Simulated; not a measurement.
Gd

```yaml
crystal:
  lattice:
    - [3.63600, 0.00000, 0.00000]
    - [-1.81800, 3.14887, 0.00000]
    - [0.00000, 0.00000, 5.78260]
  atoms:
    - { symbol: Gd, position: [0.66667, 0.33333, 0.75000] }
    - { symbol: Gd, position: [0.33333, 0.66667, 0.25000] }
```

Space group P6₃/mmc; computed pressure about 4 GPa in this cell; spin-polarised.

Level of theory: Kohn-Sham DFT of a periodic cell, PBE, built-in PAW.

The density is the valence pseudo-density of a PAW calculation; it isn't the true density close to the nuclei.

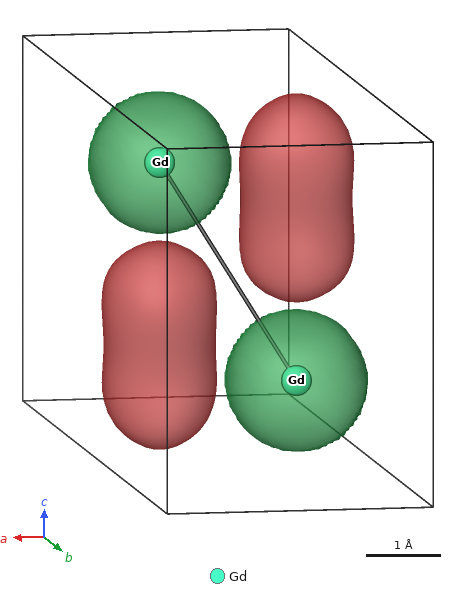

Figure 1. Isosurfaces of the spin density (up minus down) at +0.05 (green) and −0.05 e/Å³ (red), seen at an oblique angle. Sticks mark near contacts.

Where is the spin, and how is it ordered?

Answer. The largest spin moments sit on Gd: +5.9 μB (×2) in one cell of 2 atoms: parallel main moments (a ferromagnetic arrangement) in this solution. The cell of the calculation (2 atoms) carries 10.5 μB of net spin moment.

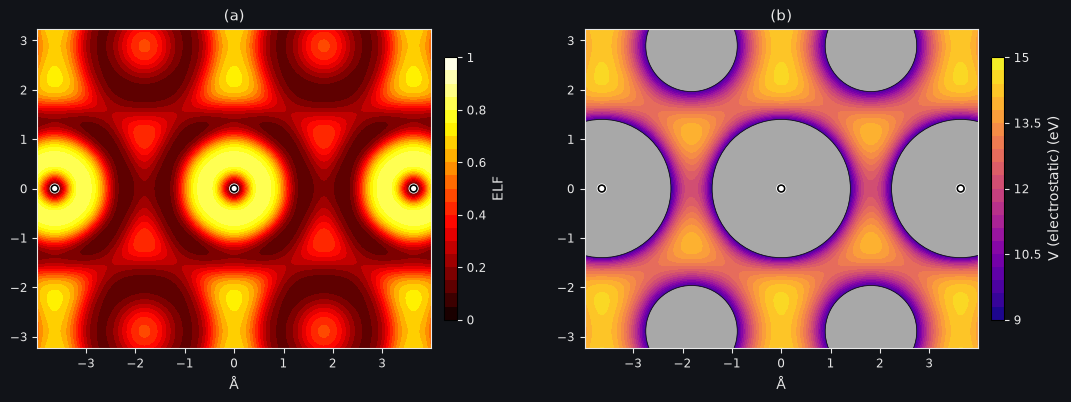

Figure 2. (a) electron localisation function; (b) electrostatic potential (local pseudopotential plus Hartree) felt by an electron on the (100) plane of the conventional cell. Circles mark the nuclei in the plane (Gd). Grey discs cover the atomic cores in the potential map.

What does the map show?

Answer. Atoms in the plane: Gd. Gd–Gd (3.64 Å): the ELF is about 0.20 at the midpoint: no localised pair shows between them. The ELF has a maximum of about 0.70 in the space between the atoms, 2.2 Å from four Gd atoms, on no atom or two-centre bond. The features right at Gd lie inside the PAW spheres, where the map follows smoothed inner orbitals and isn't to be read closely. Outside the cores the potential energy rises away from the atoms and is highest about 2.2 Å from the nearest atoms; its zero is arbitrary.

Metal or insulator at this level of theory?

Answer. It is metallic or semimetallic at this level of theory: no gap opens.

The PBE single point behind this (2 atoms in its input) needed 14 s on 2 threads of AMD EPYC 7571, with a peak memory of 0.42 GiB. The command was `dft run input.yaml --threads 2 --pin off --max-ram 5632MiB --backend cpu --events-out ev --progress --plain --runs-dir out`. The host was shared, so the time is rough. The program was a development build.
